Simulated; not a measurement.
**AlO2: density, localisation and related maps**

Input file:

```
crystal:
  lattice:
    - [9.3492018779, 0.0, 0.0]
    - [0.0, 2.9170468865, 0.0]
    - [0.0, 0.0, 4.8200562209]
  atoms:
    - { symbol: Al, position: [0.1628934326, 0.25, 0.9578833504] }
    - { symbol: Al, position: [0.8371065674, 0.75, 0.0421166496] }
    - { symbol: Al, position: [0.3371065674, 0.75, 0.4578833504] }
    - { symbol: Al, position: [0.6628934326, 0.25, 0.5421166496] }
    - { symbol: O, position: [0.7709989554, 0.25, 0.2301169799] }
    - { symbol: O, position: [0.2290010446, 0.75, 0.7698830201] }
    - { symbol: O, position: [0.7290010446, 0.75, 0.7301169799] }
    - { symbol: O, position: [0.2709989554, 0.25, 0.2698830201] }
    - { symbol: O, position: [0.9685672527, 0.25, 0.8453775458], spin: 0.91 }
    - { symbol: O, position: [0.0314327473, 0.75, 0.1546224542], spin: 0.91 }
    - { symbol: O, position: [0.5314327473, 0.75, 0.3453775458], spin: 0.91 }
    - { symbol: O, position: [0.4685672527, 0.25, 0.6546224542], spin: 0.91 }
basis:
  ecutwfc: 420
kpoints:
  mp_grid: { grid: [4, 12, 8] }
  band_path:
    path:
      - [[0.0, 0.0, 0.0], [0.5, 0.0, 0.0], [0.5, 0.5, 0.0], [0.0, 0.5, 0.0], [0.0, 0.0, 0.0], [0.0, 0.0, 0.5], [0.5, 0.0, 0.5], [0.5, 0.5, 0.5], [0.0, 0.5, 0.5], [0.0, 0.0, 0.5]]
      - [[0.5, 0.0, 0.0], [0.5, 0.0, 0.5]]
      - [[0.0, 0.5, 0.0], [0.0, 0.5, 0.5]]
      - [[0.5, 0.5, 0.0], [0.5, 0.5, 0.5]]
    npoints: 10
hamiltonian:
  xc: pbe
scf:
  occupations: { method: gaussian, width: 0.01 }
  n_extra_bands: 30
output:
  forces: true
  stress: true
  eigenvalues: true
  populations: true
  dos: { projected: true, de: 0.02, nscf_kmesh: { grid: [5, 15, 10] } }
  bader: false
  write_density: true
  write_potential: true
  elf: true
  volumetric_format: npy
magnetization:
  spin_polarized: true
checkpoint:
  read: start.run
  write: ck
  compress: false
  write_wavefunctions: false
  write_every: 100000
```

Launched as:

```sh
dft run input.yaml --threads 1 --pin off --max-ram 2560MiB --backend cpu --events-out ev --progress --plain --runs-dir out
```

Below, planes, directions and counts refer to the conventional cell (a = 9.35 Å, b = 2.92 Å, c = 4.82 Å, α = 90.00°, β = 90.00°, γ = 90.00°).

Space group Pnma; a structure taken from a database or generated by program, which may or may not match a known phase; spin-polarised.

Theory: DFT PBE, scalar-relativistic, plane waves, PAW.

In a PAW calculation such maps are meaningful between the atoms, not at the nuclei.

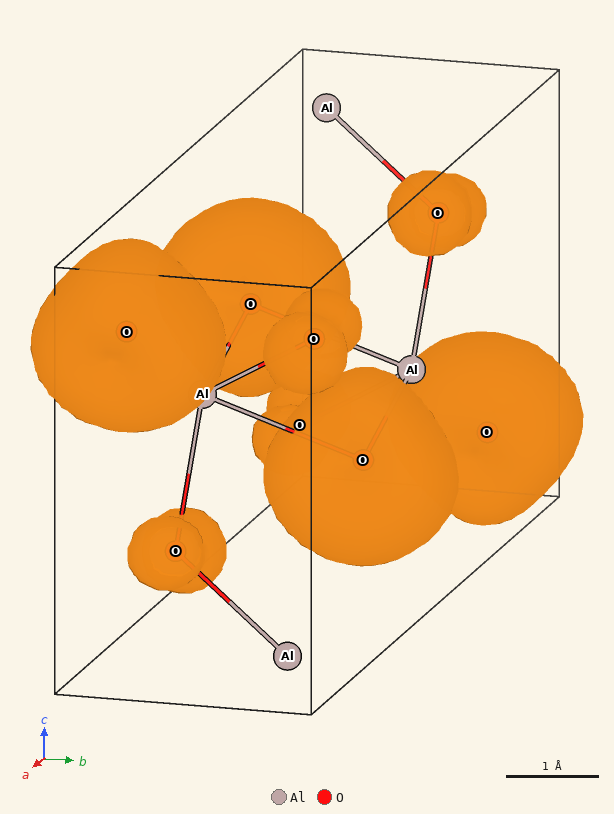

Figure 1. Isosurfaces of the spin density (up minus down) at +0.03 (orange) and −0.03 e/Å³ (purple), seen slightly off an axis. Sticks mark near contacts.

Where is the spin, and how is it ordered?

The largest spin moments sit on O: +0.8 μB (×4) in one cell of 12 atoms: parallel moments (a ferromagnetic arrangement) in this solution. The cell of the calculation (12 atoms) carries 4.0 μB of net spin moment. Only one sign reaches the isovalue.

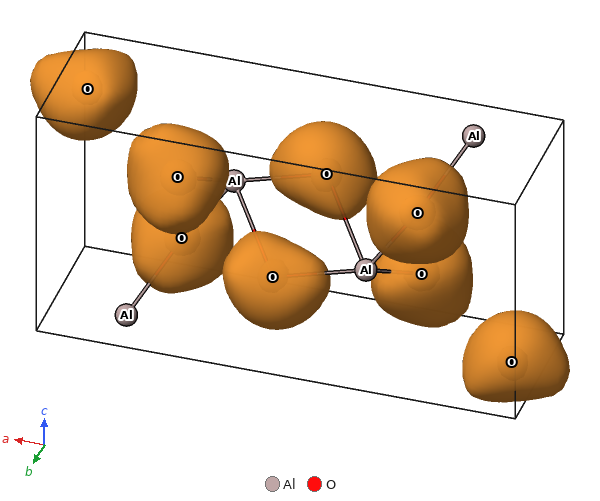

Figure 2. Isosurface of the ELF at 0.65 (orange), seen at an oblique angle. Only the valence region is drawn (cores and ρ < 0.01 e/Å³ removed). Sticks mark near contacts.

Where are the electrons localised?

The ELF exceeds this value in eight regions on O in which the atom's valence shell and bonds are merged, counted in one cell of 12 atoms. Regions shared between cells count once. Along the contacts the grid gives the following. Al–O (1.81 Å): the ELF peaks at about 0.85 in the valence shell of O, 0.7 Å from its nucleus, and is about 0.85 at the midpoint. Al–O (1.90 Å): the ELF peaks at about 0.90 in the valence shell of O, 0.6 Å from its nucleus, and is about 0.80 at the midpoint.

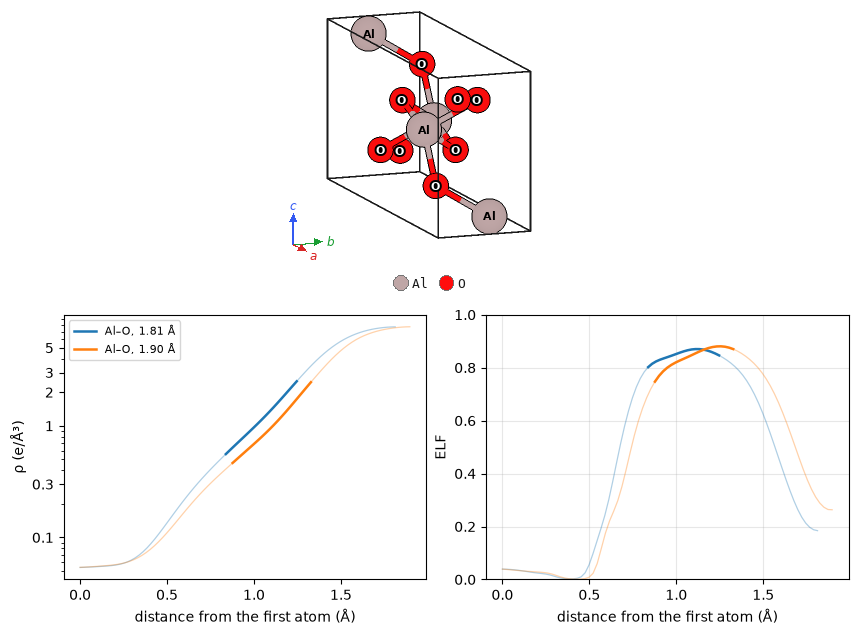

Figure 3. Valence electron density and ELF along straight lines between neighbouring atoms. Thin, pale parts lie inside the atomic spheres. The structure is drawn too.

What can be read from the curves?

Al–O (1.81 Å): the density is about 0.7 e/Å³ at the midpoint; the ELF peaks at about 0.85 in the valence shell of O, 0.7 Å from its nucleus, and is about 0.85 at the midpoint.
Al–O (1.90 Å): ρ at the midpoint is about 0.58 e/Å³; the ELF peaks at about 0.90 in the valence shell of O, 0.6 Å from its nucleus, and is about 0.80 at the midpoint.

Timing: the run behind this (12 atoms in its input, 2 SCF iterations) took 2.7 min on one thread of Intel Xeon Platinum 8375C (Ice Lake), with a peak memory of 1.2 GiB. The host was shared, so the time is rough. The program was a development build.
